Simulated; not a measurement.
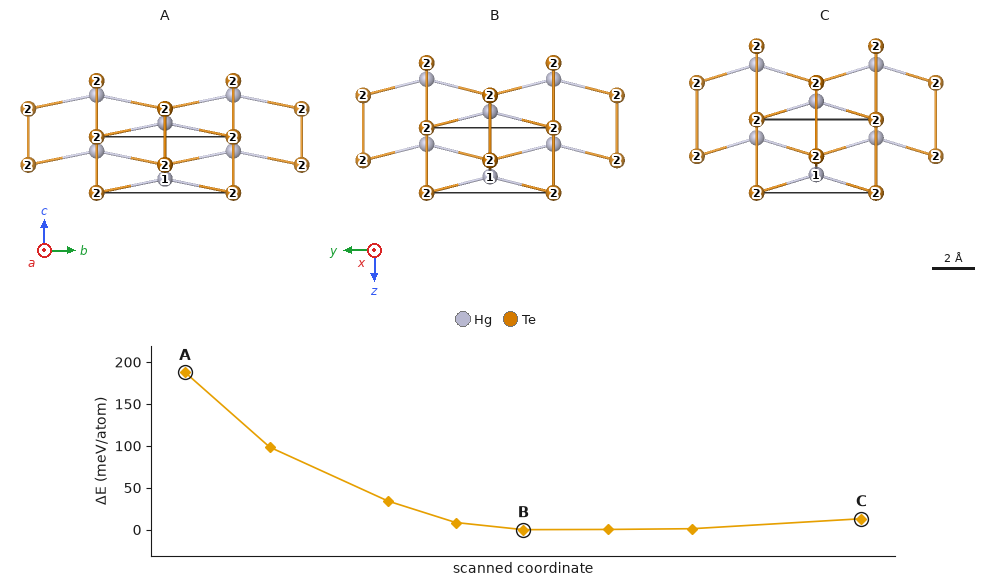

Frames of a one-coordinate scan of a crystal of HgTe (I-4m2). x, y and z are the Cartesian axes of the input. Style: ball-and-stick. Shown: the conventional cell (2 times the calculation's cell), repeated 1 × 1 × 2 with one cell outlined, along the a axis. Lengths and directions refer to the drawn axes.

Level of theory: DFT LDA, scalar-relativistic, plane waves, PAW. Settings: plane-wave cutoff 420 eV; k-point mesh 18 × 18 × 18; occupations gaussian; smearing width 0.15 eV; no spin polarisation. Energies (free energies at the smearing named) are counted from the cell as listed in its source, which wasn't relaxed.

### Which coordinate changes from frame to frame?

The ratio of the cell's length along z to its lengths across, counted as 1 for the reference, is changed at fixed volume (a c/a path), with the atoms kept at their fractional coordinates. In the frames the relative ratio is 0.80 (A), 1.00 (B), 1.20 (C). Of the computed points the lowest is at the relative ratio 1.00, 0.0 meV/atom. The end points stand at 187.6 meV/atom (0.80) and 13.0 meV/atom (1.20). The unrelaxed reference is under a pressure of −5.1 GPa. The distortion keeps the space group I-4m2. At the relative ratio 0.80 the cell of the drawing goes a 6.091 → 6.562 Å, b 6.091 → 6.562 Å, c 3.119 → 2.688 Å.

Run times: 8 of the runs behind this (LDA single point; inputs of 2 atoms) took 81 s to 2.4 min of wall time each (median 99 s), on one thread of Intel Xeon at 2.5 GHz (Skylake/Cascade Lake). Launch command: `dft run input.yaml --threads 1 --pin off --max-ram 2560MiB --backend cpu --events-out ev --progress --plain --runs-dir out`. The hosts were shared, and the program was a development build.
